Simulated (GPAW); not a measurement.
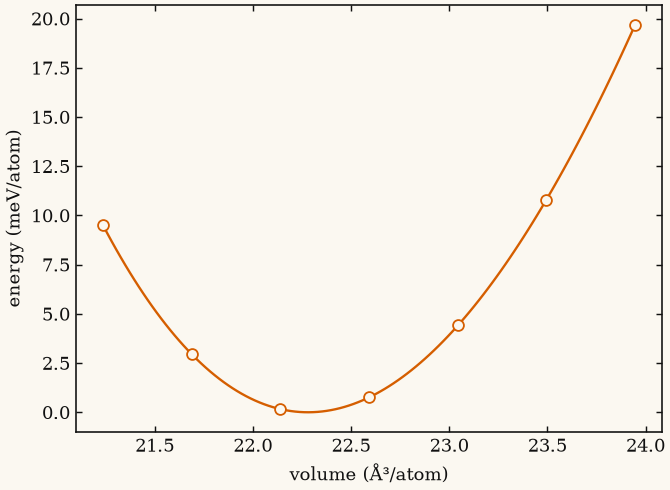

Plotted: energy against volume for Ca₃SnO, space group Pm-3m (No. 221).

Starting cell:
```cif
data_structure
_symmetry_space_group_name_H-M 'P 1'
_symmetry_Int_Tables_number 1
_cell_length_a 4.8340
_cell_length_b 4.8340
_cell_length_c 4.8340
_cell_angle_alpha 90.000
_cell_angle_beta 90.000
_cell_angle_gamma 90.000
_cell_volume 112.96
loop_
_atom_site_label
_atom_site_type_symbol
_atom_site_fract_x
_atom_site_fract_y
_atom_site_fract_z
_atom_site_occupancy
Sn1 Sn 0.00000 0.00000 0.00000 1
Ca1 Ca 0.50000 0.50000 0.00000 1
Ca2 Ca 0.50000 0.00000 0.50000 1
Ca3 Ca 0.00000 0.50000 0.50000 1
O1 O 0.50000 0.50000 0.50000 1
```

Calculation (GPAW 26.7.0): PAW DFT in plane waves, on a grid or in atomic orbitals, no spin polarisation; energies at scaled volumes of the given cell, shape and fractions fixed, counted from the fit's minimum, third-order Birch-Murnaghan fit. Level: PBE with D4.

- k mesh: 4×4×4
- occupations: Fermi–Dirac
- smearing width: 0.05 eV
- potentials: GPAW PAW data sets (gpaw data 1.2.1)
- wave cutoff: 800 eV
- program settings: basis pw

This calculation gives: equilibrium volume 22.28 Å³/atom and bulk modulus 57.3 GPa.

Now the level changes from PBE with D4 to PBE with D3(BJ). How do these quantities change?

The equilibrium volume falls from 22.28 to 21.92 Å³/atom (−1.6 %) and the bulk modulus rises from 57.3 to 59.1 GPa (+3.1 %).

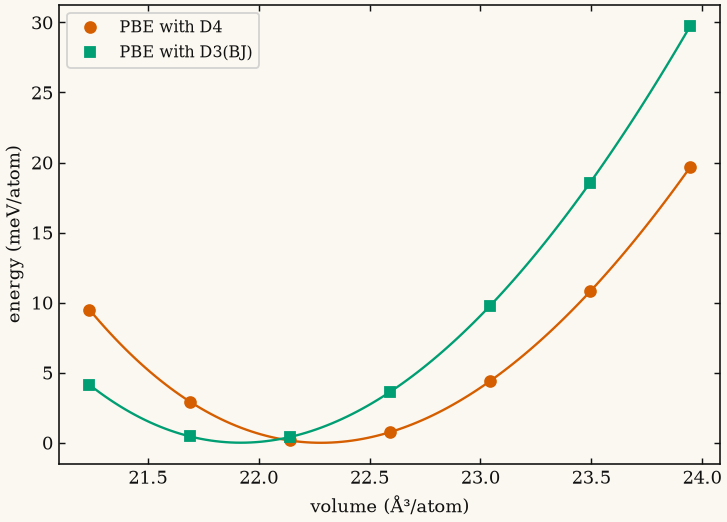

The two results together.

V0 and the bulk modulus come from third-order Birch–Murnaghan fits.

Wall-clock times with 5 atoms in the input: PBE+D3(BJ) equation of state, 2.3 min; PBE+D4 equation of state, 2.5 min. They ran on one thread of Intel Xeon Platinum 8581C (Emerald Rapids). The times give a sense of scale, and aren't a controlled comparison. The hosts were shared, so the times are rough.
